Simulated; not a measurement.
# HfTe2: one change and its effect

System: HfTe2 (P-3m1, 3 atoms in the cell).
Method of the first run: Kohn-Sham DFT of a periodic cell, RPBE, built-in PAW, no spin polarisation.

The structure derives from a Materials Project entry. Text and figures count atoms from 1; the logs count them from 0 in places.

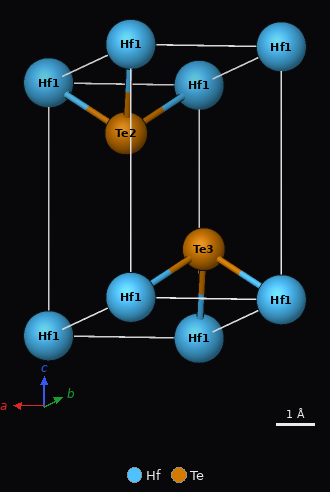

**Figure 1.** The starting structure (ball-and-stick view of the cell of the calculation, seen at an oblique angle; atoms are numbered from 1 in the order of the input).

### Input, the first run
```yaml
crystal:
  lattice:
    - [3.9924001523, 0.0, 0.0]
    - [-1.9962000762, 3.457519954, 0.0]
    - [0.0, 0.0, 7.03236271]
  atoms:
    - { symbol: Hf, position: [0.0, 0.0, 0.0] }
    - { symbol: Te, position: [0.6666666667, 0.3333333333, 0.75269935] }
    - { symbol: Te, position: [0.3333333333, 0.6666666667, 0.24730065] }
hamiltonian:
  xc: rpbe
  pseudopotentials: { kind: paw }
kpoints:
  mp_grid: { grid: [8, 8, 4] }
scf:
  occupations: { method: fermi_dirac, width: 0.05 }
output:
  forces: true
  stress: true
relax:
  f_tol: 0.01
  max_steps: 40
  cell: { stress_tol: 0.05 }
```

Command:
```bash
dft run input.yaml --threads 2 --pin off --max-ram 5632MiB --backend cpu --events-out ev --progress --plain --runs-dir out
```

Hardware: 2 threads of Intel Xeon @ 2.50GHz (Skylake/Cascade Lake), 189 GiB of memory available, shared host.

### Output, shortened to warnings, some set-up lines, iterations and results (the first run)
```
Basis set: ecut = 420 eV, 1943 PW (Γ), exchange–correlation on 54×54×96 points (8 copies of the dense FFT grid, shifted against one another)
Symmetry: 12 space group operations
k-points: 35 of 256
Initial density: superposition of atomic densities (neutral atoms: chi_scale 0, normalization atom), corrected by the library's trained network
[...]
SCF iter   1: F=—  HF=-29713.948101 eV  |F-HF|=—  |Δ(HF+E_count)|=         —  Δρ=1.87e-3  dr2=1.98e-3  ethr=1.77e-3  ⟨swp⟩=6.2  Hψ=4799  notcnv=0  defer=1
SCF iter   2: F=—  HF=-29713.949862 eV  |F-HF|=—  |Δ(HF+E_count)|=   1.76e-3  Δρ=6.54e-4  dr2=1.51e-3  ethr=3.42e-6  ⟨swp⟩=2.7  Hψ=2702  notcnv=0  defer=26
SCF iter   3: F=—  HF=-29713.949645 eV  |F-HF|=—  |Δ(HF+E_count)|=   2.18e-4  Δρ=4.02e-4  dr2=6.36e-4  ethr=2.60e-6  ⟨swp⟩=2.0  Hψ=2174  notcnv=0  defer=26
SCF iter   4: F=—  HF=-29713.949546 eV  |F-HF|=—  |Δ(HF+E_count)|=   9.89e-5  Δρ=1.82e-4  dr2=1.11e-4  ethr=1.10e-6  ⟨swp⟩=2.0  Hψ=1371  notcnv=0  defer=26
SCF iter   5: F=—  HF=-29713.949522 eV  |F-HF|=—  |Δ(HF+E_count)|=   2.37e-5  Δρ=4.87e-5  dr2=5.27e-6  ethr=1.92e-7  ⟨swp⟩=2.0  Hψ=1413  notcnv=0  defer=26
[... 115 lines ...]
SCF iter   7: F=—  HF=-29714.051447 eV  |F-HF|=—  |Δ(HF+E_count)|=   1.73e-7  Δρ=9.88e-7  dr2=7.40e-9  ethr=6.06e-11  ⟨swp⟩=2.0  Hψ=1752  notcnv=0
SCF iter   8: F=—  HF=-29714.051447 eV  |F-HF|=—  |Δ(HF+E_count)|=   4.39e-9  Δρ=2.54e-7  dr2=2.29e-10  ethr=1.28e-11  ⟨swp⟩=3.5  Hψ=2003  notcnv=0
SCF iter   9: F=-29714.051447 eV  HF=-29714.051447 eV  |F-HF|=7.64e-11  |Δ(HF+E_count)|=  7.60e-10  Δρ=1.03e-7  dr2=2.49e-11  ethr=1.00e-12  ⟨swp⟩=5.0  Hψ=5965  notcnv=0
SCF 14 converged in 9 iterations: F = -29714.051447 eV  dr2 = 2.49e-11
relax step  14: F+E_penalty+E_count = -29714.05144734 eV  Δ(F+E_penalty+E_count) = -1.950e-3 eV  max|allowed force component| = 1.236e-3 eV/Å  Δτ_max = 0.0000 Å  P = +0.005 …
basis re-selected at this cell: Δ(F+E_penalty+E_count) = -1.950e-3 eV, ΔP = +0.008 GPa vs the last step (what re-selecting the basis moved, of the pressure what is left beyond the Pulay correction that the steps carried, after the strain that the cell walked since its last selection, with what the …
SCF converged after 9 iterations
Free energy (F): -29714.051447 eV
Harris-Foulkes:  -29714.051447 eV  (|F-HF|=7.64e-11)
Internal energy: -29714.044296 eV  (E = F + TS)
E sigma→0 (E₀):  -29714.047871 eV
Entropy (-TS):   -0.007152 eV (-2.384 meV/atom)
Fermi energy:    7.027820 eV
--- Per-component energies (eV) ---
  E_band       = -895.461068
  E_kinetic    = 778.473033
  E_local      = -14851.612389  (includes V_loc(G=0)·N_el)
  E_nonlocal   = -1868.298505
  E_hartree    = 7424.460313
  E_xc         = -547.451479
  E_vxc        = -471.369099  (∫ρ·V_xc dr)
  E_paw        = -16280.850732  (= ΣΔE_a)
  E_vpaw       = 668.426060  (= ΣTr[D̂ρ^β])
  E_aug_tail   = -0.000351  (compensation charges beyond the density's cutoff)
  E_ewald      = -4368.500239
  E_core_change = -0.263946  (= ΣΔE_core)
  E_smearing   = -0.007152  (= −TS)
  E_closure    = 0.000000  (closes the sum)
  Σ components = -29714.051447   (vs F -29714.051447, Δ=0.00e0)
--- Forces (eV/Å), atoms counted from 1 ---
  atom   1  Hf     0.00000000     0.00000000     0.00000000
  atom   2  Te    -0.00000000    -0.00000000     0.00123631
  atom   3  Te     0.00000000     0.00000000    -0.00123631
  max |Σ_I F_I| component: 2.17e-19 eV/Å
--- Stress (GPa, compression-positive) ---
       -0.006314      -0.000000      -0.000000
       -0.000000      -0.006314      -0.000000
       -0.000000      -0.000000       0.028746
  P = ⅓ Tr σ = 0.0054 GPa (0.054 kbar)
--- Relaxed structure (12 steps of the walk, 12 accepted, 2 SCFs on fresh bases) ---
  F+E_penalty+E_count = -29714.05144734 eV   max|allowed force component| = 1.236e-3 eV/Å   (the final SCF, on the basis selected at the relaxed cell)
  cell:  # Å, volume = 124.8450 Å³
    - [4.030123226706548, 2.9140257853664805e-11, -2.006232282682222e-17]
    - [-2.0150616133785104, 3.490189094695013, 4.012464565364444e-17]
    - [-3.5338524582285096e-17, 6.120812004001742e-17, 8.875722671832083]
  atoms:
    - { symbol: Hf, position: [1.7701446053222888e-34, -9.269267685512659e-35, -3.7001578577069867e-19] }
[...]
```

The second run used a changed input.

### The two runs side by side

| quantity | the first run | the second run |
| --- | --- | --- |
| outcome | converged | converged |
| free energy per atom (eV) | −9904.6838 | −9905.3225 |
| energy per atom, smearing taken to zero (eV) | −9904.6826 | −9905.3211 |
| pressure (GPa) | 0.01 | −0.01 |
| volume per atom (Å³) | 41.61 | 28.47 |
| largest force (eV/Å) | 0.001 | 0.006 |
| SCF iterations | 97 | 40 |
| irreducible k-points | 35 | 35 |
| wall time (shared host) | 93 s | 39 s |

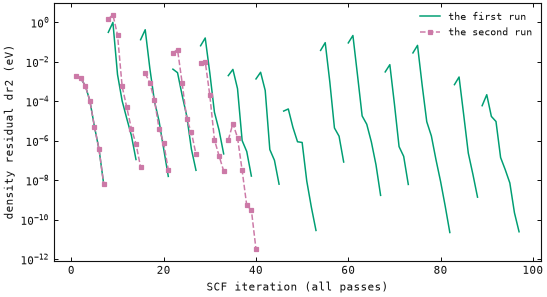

**Figure 2.** Convergence of the two runs: density residual dr2 against the SCF iteration. A break in a curve parts two SCF passes. The first run takes 97 iterations in all, and the second run takes 40.

What was changed in the input?

The change (lines with − go, lines with + come):
```diff
+  dispersion: d4
```

The total energies belong to different models, so their difference says nothing on which is more stable or more accurate. The volume per atom goes from 41.61 to 28.47 Å³. The SCF takes 40 iterations over all geometry steps against 97. On the same kind of shared host the second run took about 0.42 times as long.

### Output, shortened to warnings, some set-up lines, iterations and results (the second run)
```
Basis set: ecut = 420 eV, 1943 PW (Γ), exchange–correlation on 54×54×96 points (8 copies of the dense FFT grid, shifted against one another)
Symmetry: 12 space group operations
k-points: 35 of 256
Initial density: superposition of atomic densities (neutral atoms: chi_scale 0, normalization atom), corrected by the library's trained network
[...]
SCF iter   1: F=—  HF=-29715.846482 eV  |F-HF|=—  |Δ(HF+E_count)|=         —  Δρ=1.87e-3  dr2=1.98e-3  ethr=1.77e-3  ⟨swp⟩=6.2  Hψ=4799  notcnv=0  defer=1
SCF iter   2: F=—  HF=-29715.848243 eV  |F-HF|=—  |Δ(HF+E_count)|=   1.76e-3  Δρ=6.54e-4  dr2=1.51e-3  ethr=3.42e-6  ⟨swp⟩=2.7  Hψ=2702  notcnv=0  defer=26
SCF iter   3: F=—  HF=-29715.848025 eV  |F-HF|=—  |Δ(HF+E_count)|=   2.18e-4  Δρ=4.02e-4  dr2=6.36e-4  ethr=2.60e-6  ⟨swp⟩=2.0  Hψ=2174  notcnv=0  defer=26
SCF iter   4: F=—  HF=-29715.847926 eV  |F-HF|=—  |Δ(HF+E_count)|=   9.89e-5  Δρ=1.82e-4  dr2=1.11e-4  ethr=1.10e-6  ⟨swp⟩=2.0  Hψ=1371  notcnv=0  defer=26
SCF iter   5: F=—  HF=-29715.847903 eV  |F-HF|=—  |Δ(HF+E_count)|=   2.37e-5  Δρ=4.87e-5  dr2=5.27e-6  ethr=1.92e-7  ⟨swp⟩=2.0  Hψ=1413  notcnv=0  defer=26
[... 42 lines ...]
SCF iter   5: F=—  HF=-29715.967502 eV  |F-HF|=—  |Δ(HF+E_count)|=   1.35e-8  Δρ=1.27e-6  dr2=5.36e-10  ethr=5.52e-11  ⟨swp⟩=2.0  Hψ=2237  notcnv=0
SCF iter   6: F=—  HF=-29715.967502 eV  |F-HF|=—  |Δ(HF+E_count)|=   1.37e-9  Δρ=4.53e-7  dr2=3.15e-10  ethr=1.00e-12  ⟨swp⟩=2.0  Hψ=2214  notcnv=0
SCF iter   7: F=-29715.967502 eV  HF=-29715.967502 eV  |F-HF|=7.28e-12  |Δ(HF+E_count)|=  5.09e-11  Δρ=7.21e-8  dr2=3.26e-12  ethr=1.00e-12  ⟨swp⟩=5.0  Hψ=6356  notcnv=0
SCF 6 converged in 7 iterations: F = -29715.967502 eV  dr2 = 3.26e-12
relax step   6: F+E_penalty+E_count = -29715.96750214 eV  Δ(F+E_penalty+E_count) = +1.867e-3 eV  max|allowed force component| = 6.066e-3 eV/Å  Δτ_max = 0.0000 Å  P = -0.013 …
basis re-selected at this cell: Δ(F+E_penalty+E_count) = +1.867e-3 eV, ΔP = -0.007 GPa vs the last step (what re-selecting the basis moved, of the pressure what is left beyond the Pulay correction that the steps carried, after the strain that the cell walked since its last selection, with what the …
SCF converged after 7 iterations
Free energy (F): -29715.967502 eV
Harris-Foulkes:  -29715.967502 eV  (|F-HF|=7.28e-12)
Internal energy: -29715.958866 eV  (E = F + TS)
E sigma→0 (E₀):  -29715.963184 eV
Entropy (-TS):   -0.008636 eV (-2.879 meV/atom)
Fermi energy:    12.349594 eV
--- Per-component energies (eV) ---
  E_band       = -583.263453
  E_kinetic    = 783.191091
  E_local      = -9346.766124  (includes V_loc(G=0)·N_el)
  E_nonlocal   = -1868.059071
  E_hartree    = 4827.557456
  E_xc         = -549.349132
  E_vxc        = -474.226175  (∫ρ·V_xc dr)
  E_paw        = -16281.336028  (= ΣΔE_a)
  E_vpaw       = 667.482238  (= ΣTr[D̂ρ^β])
  E_aug_tail   = -0.000398  (compensation charges beyond the density's cutoff)
  E_ewald      = -7278.728791
  E_disp       = -2.203924  (pairwise vdW)
  E_core_change = -0.263946  (= ΣΔE_core)
  E_smearing   = -0.008636  (= −TS)
  E_closure    = -0.000000  (closes the sum)
  Σ components = -29715.967502   (vs F -29715.967502, Δ=0.00e0)
--- Forces (eV/Å), atoms counted from 1 ---
  atom   1  Hf     0.00000000     0.00000000     0.00000000
  atom   2  Te    -0.00000000    -0.00000000    -0.00606609
  atom   3  Te     0.00000000     0.00000000     0.00606609
  max |Σ_I F_I| component: 1.16e-18 eV/Å
--- Stress (GPa, compression-positive) ---
       -0.031057      -0.000000       0.000000
       -0.000000      -0.031057       0.000000
        0.000000       0.000000       0.024109
  P = ⅓ Tr σ = -0.0127 GPa (-0.127 kbar)
--- Relaxed structure (5 steps of the walk, 5 accepted, 1 SCFs on fresh bases) ---
  F+E_penalty+E_count = -29715.96750214 eV   max|allowed force component| = 6.066e-3 eV/Å   (the final SCF, on the basis selected at the relaxed cell)
  cell:  # Å, volume = 85.3969 Å³
    - [3.8871902291521314, 2.810675453967469e-11, 7.267219616151001e-18]
[...]
```

For both runs: Points of doubt noted for this run: forces on files of another functional. Spin–orbit coupling is left out, which matters for Hf.
